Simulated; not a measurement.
Consider GaN.

Input file:

```
crystal:
  lattice:
    - [0.0, 4.5484769755, -4.5484769755]
    - [4.5484769755, 4.5484769755, 0.0]
    - [4.5484769755, 0.0, -4.5484769755]
  atoms:
    - { symbol: Ga, position: [0.0, 0.0, 0.5] }
    - { symbol: Ga, position: [0.0, 0.5, 0.5] }
    - { symbol: Ga, position: [0.5, 0.0, 0.5] }
    - { symbol: Ga, position: [0.5, 0.5, 0.5] }
    - { symbol: Ga, position: [0.0, 0.0, 1.0] }
    - { symbol: Ga, position: [0.0, 0.5, 1.0] }
    - { symbol: Ga, position: [0.5, 0.0, 1.0] }
    - { symbol: Ga, position: [0.5, 0.5, 1.0] }
    - { symbol: "N", position: [0.125, 0.125, 0.125] }
    - { symbol: "N", position: [0.125, 0.625, 0.125] }
    - { symbol: "N", position: [0.625, 0.125, 0.125] }
    - { symbol: "N", position: [0.625, 0.625, 0.125] }
    - { symbol: "N", position: [0.125, 0.125, 0.625] }
    - { symbol: "N", position: [0.125, 0.625, 0.625] }
    - { symbol: "N", position: [0.625, 0.125, 0.625] }
    - { symbol: "N", position: [0.625, 0.625, 0.625] }
basis:
  ecutwfc: 420
  xc_grid: 2
kpoints:
  mp_grid: { grid: [4, 4, 4], shift: [0.0, 0.0, 0.0] }
hamiltonian:
  xc: pbe
scf:
  occupations: { method: gaussian, width: 0.01 }
output:
  forces: true
  stress: true
  eigenvalues: true
  write_density: true
  write_potential: true
  elf: true
  volumetric_format: npy
```

Launched as:

```sh
dft run input.yaml --threads 4 --pin off --max-ram 8192MiB --backend cpu --events-out ev --progress --plain --runs-dir out
```

Space group F-43m; a structure from a database of computed crystals, not necessarily the ambient phase.

Method: DFT PBE, scalar-relativistic, plane waves, PAW.

Predict the valence pseudo-density and electron localisation function between the atoms.

Ga–N (1.97 Å): ρ is about 0.72 e/Å³ halfway; the ELF peaks at about 0.85 in the valence shell of N, 0.7 Å from its nucleus, and is about 0.45 at the midpoint.

Does the calculation make it a metal, or give it a gap?

It is gapped, with a Kohn–Sham gap of 1.5 eV on the k-point mesh, an upper bound to the gap of this method.

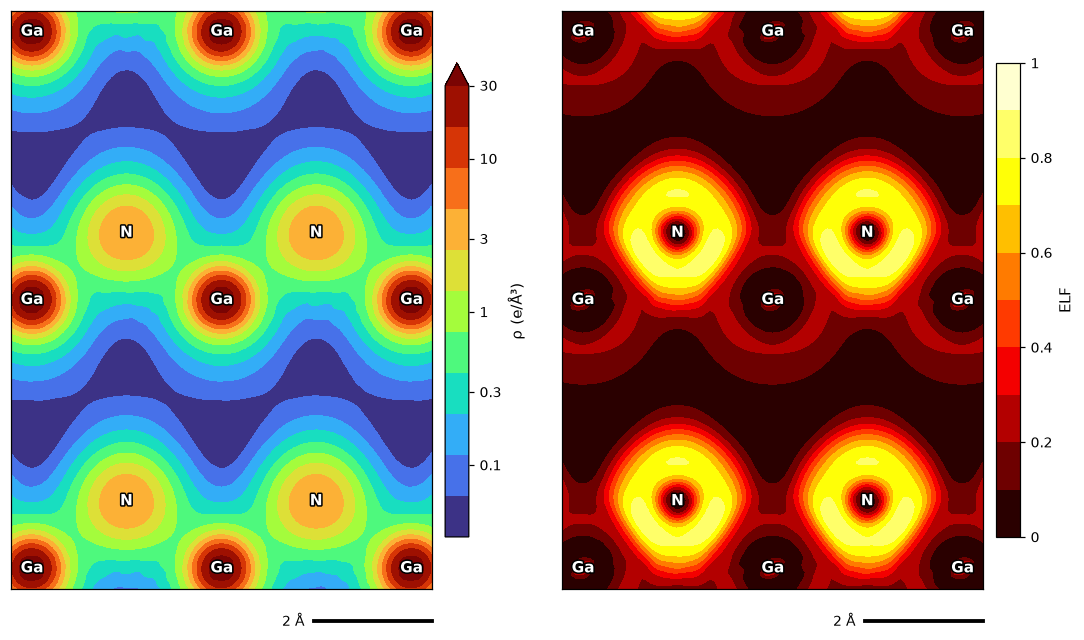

Computed valence pseudo-density and electron localisation function on the (101̄) plane of the calculation cell, in this order. 

Timing: a run of the PBE single point behind this (16 atoms in its input) needed 4.9 s of wall time on 4 threads of Arm Neoverse V1, with a peak memory of 0.64 GiB. The host was shared with other jobs. The program was a development build.
